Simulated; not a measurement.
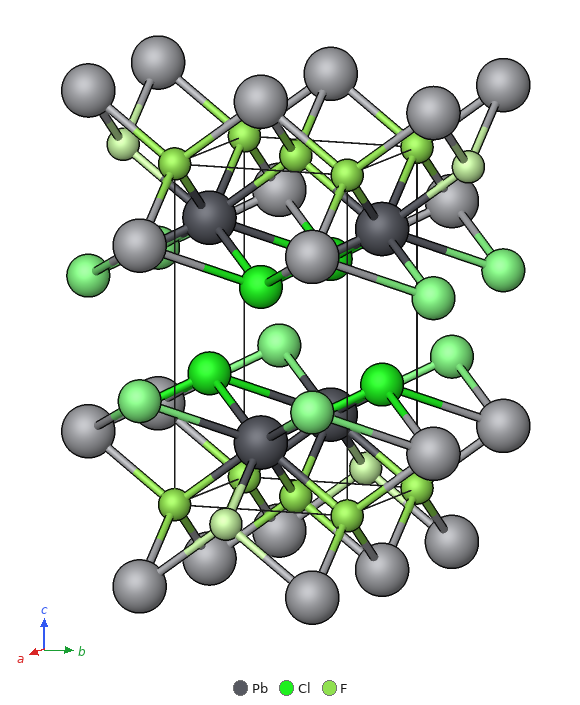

An orthographic ball-and-stick view of the structure, slightly off an axis. The frame is the conventional unit cell; atoms at its boundary are shown with their periodic copies. Bonded atoms from the next cells complete the picture, in fainter colours.

PbClF, PbFCl type, space group P4/nmm (No. 129), a = 4.087 Å, b = 4.087 Å, c = 7.580 Å, α = 90.00°, β = 90.00°, γ = 90.00°. It derives from a structure as deposited in the Crystallography Open Database. The cell was then strained or its atoms displaced on purpose. It was the input of a calculation with the program.

This one geometry was computed with an electronic-structure code (DFT, plane waves, PAW) at three levels of theory: HSE06, r2SCAN and PBE.

Which level gives the highest pressure at this volume, and what does that say about its equilibrium volume?

Answer. Highest: PBE (1.1 GPa), which points to the largest equilibrium volume. Lowest, with the smallest volume: r2SCAN (-1.1 GPa). Levels within 0.5 GPa of each other can't be told apart.

How does the band gap change with the level of theory?

Answer. PBE: a gap of 3.35 eV, indirect; r2SCAN: a gap of 3.79 eV, indirect; HSE06: a gap of 4.42 eV, indirect.

Collect the results in a table.

Answer.
| level | cutoff (eV) | k-mesh of the run's cell | gap (eV) | pressure (GPa) |
| --- | --- | --- | --- | --- |
| HSE06 | 420 | 4×4×2 | 4.42 | -0.3 |
| r2SCAN | 500 | 6×6×4 | 3.79 | -1.1 |
| PBE | 420 | 6×6×4 | 3.35 | 1.1 |

Gaps are taken on the k-mesh or band path of each run.

Wall time of the runs with 6 atoms in the input: PBE single point, 4.8 s; r2SCAN single point, 12 s; HSE06 single point, 81 s. They ran on 4 threads of Arm Neoverse N1. Launch command: `dft run input.yaml --threads 4 --pin off --max-ram 4608MiB --backend cpu --events-out ev --progress --plain --runs-dir out`. Each time covers all that its run computed. The hosts were shared, so the times are rough. The program was a development build.
